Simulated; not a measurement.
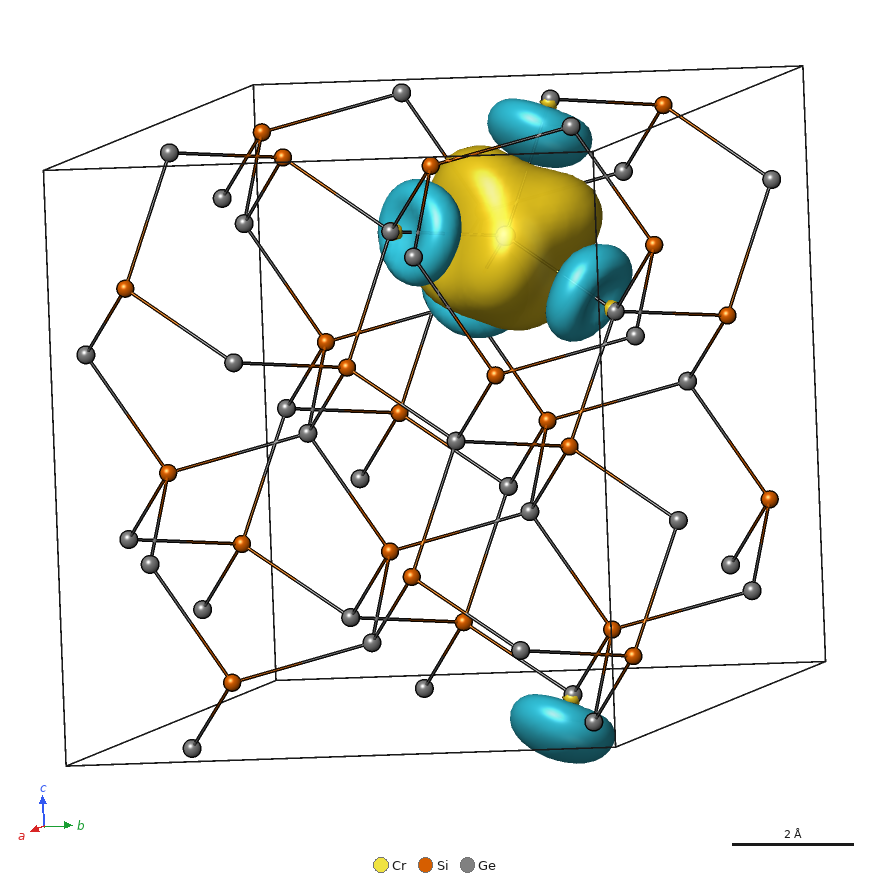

Figure. CrSi23Ge24 (cell with a defect). Isosurfaces of the spin density at +0.015 (yellow) and −0.015 e/Å³ (cyan), seen slightly off an axis. Sticks mark near contacts.

Spin-polarised.

These are results of DFT PBE, scalar-relativistic, plane waves, PAW, not measurements.

Describe the spin distribution.

Answer. The largest spin moments sit on Cr: +2.4 μB in one cell of 48 atoms, with smaller moments on other sites: Ge (up to −0.06 μB): a single local moment. The cell of the calculation (48 atoms) carries 2.0 μB of net spin moment.

Time and hardware: a run of the PBE relaxation behind this (48 atoms in its input) needed 6.6 min of wall time on 4 threads of Arm Neoverse V1, with a peak memory of 4.8 GiB. The host was shared, and the program was a development build.
